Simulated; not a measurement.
**LiC18: geometry relaxation (part 1 of 2)**

- system: LiC18 (defect cell, 19 atoms in the cell)
- method: DFT PBE+D3(BJ), scalar-relativistic, plane waves, PAW, no spin polarisation

The structure derives from a Materials Project entry. It belongs to a series of runs on one base structure; here: Li interstitial, charge +0, atoms relaxed at the host's cell. Figures and captions count atoms from 1; the log counts them from 0 in places.

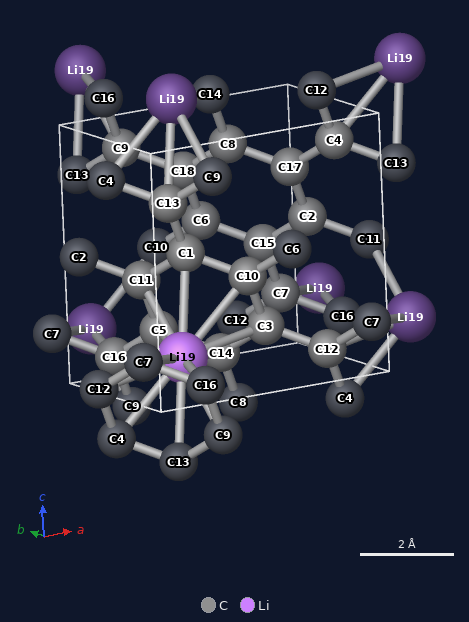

The starting structure (ball-and-stick view of the cell of the calculation, seen slightly off an axis; neighbours outside the cell are drawn fainter; atoms are numbered from 1 in the order of the input).

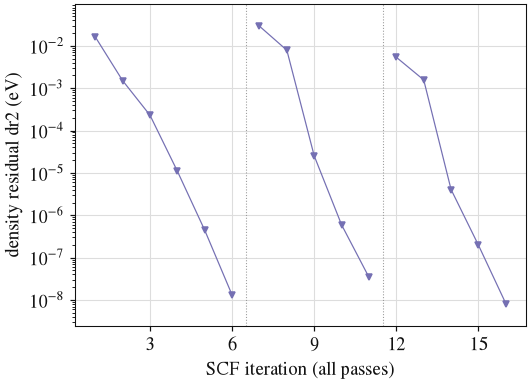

Convergence of the self-consistent field: density residual dr2 against the SCF iteration. The dotted lines part the SCF passes of the relaxation: geometry steps, rejected trials and re-solves on a re-selected basis. The passes take 6, 5 and 5 iterations.

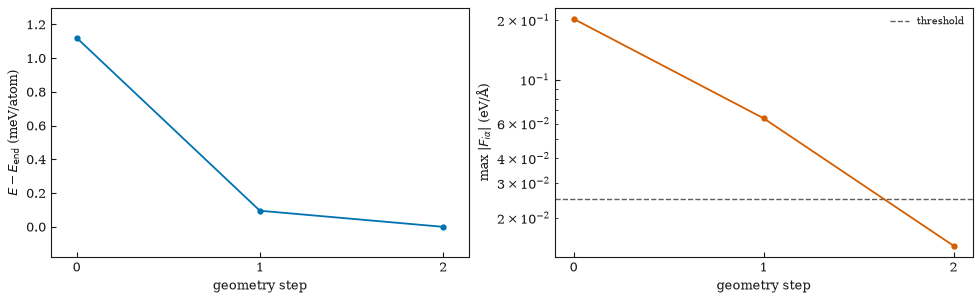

Progress of the relaxation, step by step (the first geometry is step 0 here and step 1 in the log).

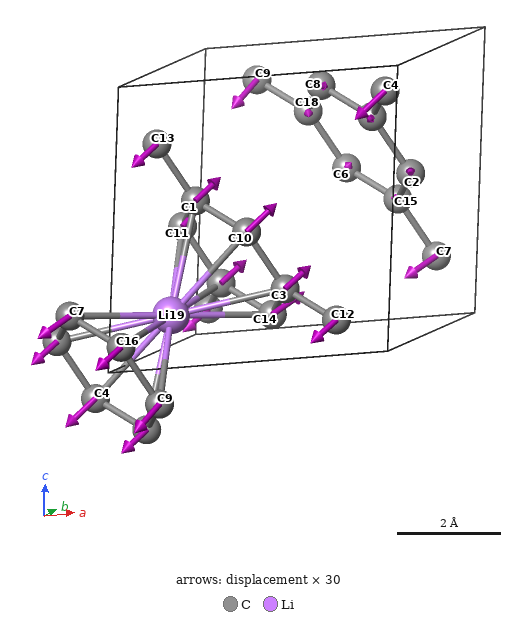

The starting structure with the displacements as pink arrows, magnified 30 times (ball-and-stick view of the cell of the calculation, with bonded neighbours outside it, seen slightly off an axis). The energy falls by 1.1 meV per atom in 2 geometry steps. Largest force component: 0.2 eV/Å at the start, 0.014 eV/Å at the end. The largest moves, 0.028 Å, are those of C4, C7, C9, C10, C11 and C14. Li stays in place. The cell doesn't change. Distances before and after: C10–Li19 2.282 → 2.306 Å, C12–Li19 2.282 → 2.301 Å. Among the angles that change: C13–C1–Li19 128.6° → 126.2°. (Atoms are counted from 1 in the order of the input.)

These pictures come from the run below.

Input:
```yaml
crystal:
  lattice:
    - [3.6971072155, -2.1345258462, 3.5674262738]
    - [1.0e-10, 4.2690516922, 3.5674262738]
    - [-3.6971072156, -2.1345258461, 3.5674262738]
  atoms:
    - { symbol: C, position: [0.2222222222, 0.2222222222, 0.5555555556] }
    - { symbol: C, position: [0.8888888889, 0.5555555556, 0.5555555556] }
    - { symbol: C, position: [0.5555555556, 0.2222222222, 0.2222222222] }
    - { symbol: C, position: [0.8888888889, 0.2222222222, 0.8888888889] }
    - { symbol: C, position: [0.2222222222, 0.5555555556, 0.2222222222] }
    - { symbol: C, position: [0.5555555556, 0.8888888889, 0.5555555556] }
    - { symbol: C, position: [0.8888888889, 0.8888888889, 0.2222222222] }
    - { symbol: C, position: [0.5555555556, 0.5555555556, 0.8888888889] }
    - { symbol: C, position: [0.2222222222, 0.8888888889, 0.8888888889] }
    - { symbol: C, position: [0.4444444444, 0.1111111111, 0.4444444444] }
    - { symbol: C, position: [0.1111111111, 0.4444444444, 0.4444444444] }
    - { symbol: C, position: [0.7777777778, 0.1111111111, 0.1111111111] }
    - { symbol: C, position: [0.1111111111, 0.1111111111, 0.7777777778] }
    - { symbol: C, position: [0.4444444444, 0.4444444444, 0.1111111111] }
    - { symbol: C, position: [0.7777777778, 0.7777777778, 0.4444444444] }
    - { symbol: C, position: [0.1111111111, 0.7777777778, 0.1111111111] }
    - { symbol: C, position: [0.7777777778, 0.4444444444, 0.7777777778] }
    - { symbol: C, position: [0.4444444444, 0.7777777778, 0.7777777778] }
    - { symbol: Li, position: [0.1666666667, 0.1666666667, 0.1666666667] }
basis:
  ecutwfc: 420
  xc_grid: 2
kpoints:
  mp_grid: { grid: [7, 7, 7], shift: [0.0, 0.0, 0.0] }
hamiltonian:
  xc: pbe
  dispersion: d3bj
scf:
  occupations: { method: gaussian, width: 0.1 }
output:
  forces: true
  stress: false
  eigenvalues: true
relax:
  adjacent_minimum: "off"
  f_tol: 0.025
  max_steps: 45
```

Launch command:
```bash
dft run input.yaml --threads 4 --pin off --max-ram 8192MiB --backend cpu --events-out ev --progress --plain --runs-dir out
```

The program's output:
```
Engine: dft, aarch64-unknown-linux-gnu
Pseudopotentials: kind: paw
Pseudopotential: C, paw, valence charge 4, recommended cutoff 420 eV (normal), C.paw
Pseudopotential: Li, paw, valence charge 3, recommended cutoff 420 eV (normal), Li.paw
Functional definition: PBE
  parameter kappa = 0.804
  parameter beta = 0.06672455060314922
  exchange = pbe_x(kappa = kappa, mu = beta*pi^2/3)
  correlation = pbe_c(beta = beta)
Crystal: 19 atoms, lattice volume = 168.916 Å³
Basis set: ecut = 420 eV, 3317 PW (Γ), exchange–correlation on 80×80×80 points (8 copies of the dense FFT grid, shifted against one another)
Bands: 57, of which v1, the nominal top of the filled ones, is band 38 counted from 1 (37 counted from 0)
Symmetry: 12 space group operations
Space group: R-3m (ITA 166), of the structure as read, at distance tolerance 5.5e-5 Å
k-points: 44 of 343
Non-local potential: C, projectors of the file, l = 0: 2, l = 1: 2, l = 2: 1
Non-local potential: Li, projectors of the file, l = 0: 3, l = 1: 2, l = 2: 1
PAW form: soft (Blöchl's): semilocal exchange-correlation on the pseudo side does not see the compensation charge
PAW one-centre angular grid: C, 110 points (default); XC on 64 Gauss nodes
PAW one-centre angular grid: Li, 110 points (default); XC on 64 Gauss nodes
Initial density: superposition of atomic densities (neutral atoms: chi_scale 0, normalization atom), corrected by the library's trained network
Initial wavefunctions: pseudopotential atomic-orbital guess
Functional: x = pbe(κ = 0.804, μ = 0.2195149727645171), c = pbe(β = 0.06672455060314922)
SCF iter   1: F=—  HF=-4724.195203 eV  |F-HF|=—  |Δ(HF+E_count)|=         —  Δρ=3.20e-3  dr2=1.63e-2  ethr=1.77e-3  ⟨swp⟩=9.5  Hψ=13778  notcnv=0  defer=240
preconditioner: auto → LDOS  [metal: Δε(μ)=0.067 eV  Ē_g=15.651 eV  σ=0.100 eV  W_gap=0.36  n_scr=32 (ndim 8)  ℏωp=24.4 eV  f_vac=0.042  D(μ)=2.73/eV (n_scr^D=18)  β→1.0]
SCF iter   2: F=—  HF=-4724.195999 eV  |F-HF|=—  |Δ(HF+E_count)|=   7.96e-4  Δρ=9.63e-4  dr2=1.51e-3  ethr=2.18e-5  ⟨swp⟩=2.1  Hψ=4332  notcnv=0  defer=302
SCF iter   3: F=—  HF=-4724.195746 eV  |F-HF|=—  |Δ(HF+E_count)|=   2.54e-4  Δρ=3.05e-4  dr2=2.30e-4  ethr=2.02e-6  ⟨swp⟩=2.0  Hψ=3471  notcnv=0  defer=302
iter 4 did not close the SCF: its close was put off for the readings that it lacked (scf_convergence_deferred on its scf_iter line)
SCF iter   4: F=-4724.195674 eV  HF=-4724.195679 eV  |F-HF|=5.05e-6  |Δ(HF+E_count)|=   6.66e-5  Δρ=7.16e-5  dr2=1.10e-5  ethr=3.06e-7  ⟨swp⟩=2.0  Hψ=3338  notcnv=0  defer=302
iter 5 did not close the SCF: its close was put off for the readings that it lacked (scf_convergence_deferred on its scf_iter line)
SCF iter   5: F=-4724.195677 eV  HF=-4724.195677 eV  |F-HF|=1.69e-7  |Δ(HF+E_count)|=   2.58e-6  Δρ=1.25e-5  dr2=4.43e-7  ethr=1.47e-8  ⟨swp⟩=2.0  Hψ=3444  notcnv=0  defer=302
SCF iter   6: F=-4724.195677 eV  HF=-4724.195677 eV  |F-HF|=2.65e-9  |Δ(HF+E_count)|=   6.40e-8  Δρ=2.75e-6  dr2=1.31e-8  ethr=5.91e-10  ⟨swp⟩=15.6  Hψ=13621  notcnv=0
SCF 1 converged in 6 iterations: F = -4724.195677 eV  dr2 = 1.31e-8
  greatest PAW one-centre occupation: 1.000 electrons in one spin orbital (limit 2), on the Li atom at site 18 (counted from 0), in its partial waves of l = 0
relax step   1: F+E_penalty+E_count = -4724.19567664 eV  Δ(F+E_penalty+E_count) = +0.000e0 eV  max|allowed force component| = 2.031e-1 eV/Å  Δτ_max = 0.0000 Å  (6 SCF iters, dr2 threshold 1.56e-5 eV, accepted)
Initial density: handed on by an earlier stage of this run
Initial wavefunctions: those handed on with the density
iter 1 solved again at ethr=4.01e-5 eV; its pass at ethr=3.10e-3 eV (dr2=3.01e-2 eV) is discarded
SCF iter   1: F=—  HF=-4724.224869 eV  |F-HF|=—  |Δ(HF+E_count)|=         —  Δρ=4.89e-3  dr2=2.91e-2  ethr=4.01e-5  ⟨swp⟩=2.0  Hψ=7222  notcnv=0  defer=570
preconditioner: auto → LDOS  [metal: Δε(μ)=0.064 eV  Ē_g=15.624 eV  σ=0.100 eV  W_gap=0.34  n_scr=32 (ndim 8)  ℏωp=24.4 eV  f_vac=0.045  D(μ)=2.76/eV (n_scr^D=18)  β→1.0]
SCF iter   2: F=—  HF=-4724.218078 eV  |F-HF|=—  |Δ(HF+E_count)|=   6.79e-3  Δρ=1.97e-3  dr2=7.88e-3  ethr=3.88e-5  ⟨swp⟩=2.0  Hψ=3376  notcnv=0  defer=570
SCF iter   3: F=—  HF=-4724.215156 eV  |F-HF|=—  |Δ(HF+E_count)|=   2.92e-3  Δρ=1.96e-4  dr2=2.52e-5  ethr=1.05e-5  ⟨swp⟩=2.0  Hψ=3159  notcnv=0  defer=570
SCF iter   4: F=—  HF=-4724.215166 eV  |F-HF|=—  |Δ(HF+E_count)|=   1.03e-5  Δρ=2.12e-5  dr2=5.94e-7  ethr=3.44e-9  ⟨swp⟩=15.0  Hψ=15780  notcnv=0
SCF iter   5: F=-4724.215166 eV  HF=-4724.215166 eV  |F-HF|=8.96e-9  |Δ(HF+E_count)|=   4.75e-8  Δρ=4.13e-6  dr2=3.44e-8  ethr=7.92e-10  ⟨swp⟩=2.1  Hψ=7668  notcnv=0
SCF 2 converged in 5 iterations: F = -4724.215166 eV  dr2 = 3.44e-8
relax step   2: F+E_penalty+E_count = -4724.21516629 eV  Δ(F+E_penalty+E_count) = -1.949e-2 eV  max|allowed force component| = 6.384e-2 eV/Å  Δτ_max = 0.0196 Å  (5 SCF iters, dr2 threshold 2.58e-6 eV, accepted)
SCF iter   1: F=—  HF=-4724.218758 eV  |F-HF|=—  |Δ(HF+E_count)|=         —  Δρ=2.08e-3  dr2=5.37e-3  ethr=6.83e-5  ⟨swp⟩=2.0  Hψ=5074  notcnv=0  defer=567
preconditioner: auto → LDOS  [metal: Δε(μ)=0.060 eV  Ē_g=15.613 eV  σ=0.100 eV  W_gap=0.32  n_scr=32 (ndim 8)  ℏωp=24.4 eV  f_vac=0.045  D(μ)=2.77/eV (n_scr^D=18)  β→1.0]
SCF iter   2: F=—  HF=-4724.217546 eV  |F-HF|=—  |Δ(HF+E_count)|=   1.21e-3  Δρ=8.76e-4  dr2=1.57e-3  ethr=7.16e-6  ⟨swp⟩=2.0  Hψ=4185  notcnv=0  defer=567
SCF iter   3: F=—  HF=-4724.216967 eV  |F-HF|=—  |Δ(HF+E_count)|=   5.78e-4  Δρ=8.20e-5  dr2=4.05e-6  ethr=2.09e-6  ⟨swp⟩=2.0  Hψ=3152  notcnv=0  defer=567
SCF iter   4: F=—  HF=-4724.216981 eV  |F-HF|=—  |Δ(HF+E_count)|=   1.41e-5  Δρ=1.09e-5  dr2=1.97e-7  ethr=5.40e-9  ⟨swp⟩=2.2  Hψ=3579  notcnv=0  defer=567
SCF iter   5: F=-4724.216981 eV  HF=-4724.216981 eV  |F-HF|=1.48e-9  |Δ(HF+E_count)|=   1.40e-8  Δρ=2.16e-6  dr2=8.25e-9  ethr=1.33e-10  ⟨swp⟩=12.9  Hψ=12902  notcnv=0
SCF 3 converged in 5 iterations: F = -4724.216981 eV  dr2 = 8.25e-9
relax step   3: F+E_penalty+E_count = -4724.21698128 eV  Δ(F+E_penalty+E_count) = -1.815e-3 eV  max|allowed force component| = 1.448e-2 eV/Å  Δτ_max = 0.0086 Å  (5 SCF iters, accepted)
SCF converged after 5 iterations
Free energy (F): -4724.216981 eV
Harris-Foulkes:  -4724.216981 eV  (|F-HF|=1.48e-9)
Internal energy: -4724.203141 eV  (E = F + TS)
E sigma→0 (E₀):  -4724.210061 eV
Entropy (-TS):   -0.013841 eV (-0.728 meV/atom)
Fermi energy:    7.798156 eV
--- Per-component energies (eV) ---
  E_band       = -241.946219
  E_kinetic    = 1670.092864
  E_local      = -3049.647427  (includes V_loc(G=0)·N_el)
  E_nonlocal   = 458.274453
  E_hartree    = 952.191646
  E_xc         = -878.729461
  E_vxc        = -1088.977245  (∫ρ·V_xc dr)
  E_paw        = -1809.903112  (= ΣΔE_a)
  E_vpaw       = -136.071065  (= ΣTr[D̂ρ^β])
  E_aug_tail   = 0.000147  (compensation charges beyond the density's cutoff)
  E_ewald      = -2063.915882
  E_disp       = -2.566369  (pairwise vdW)
  E_smearing   = -0.013841  (= −TS)
  E_closure    = 0.000000  (closes the sum)
  Σ components = -4724.216981   (vs F -4724.216981, Δ=0.00e0)
```

The PBE+D3(BJ) relaxation behind this (19 atoms in its input) took 18 s of wall time on 4 threads of Arm Neoverse V2, with a peak memory of 0.73 GiB. The machine was shared, so the time is rough. The program was a development build.
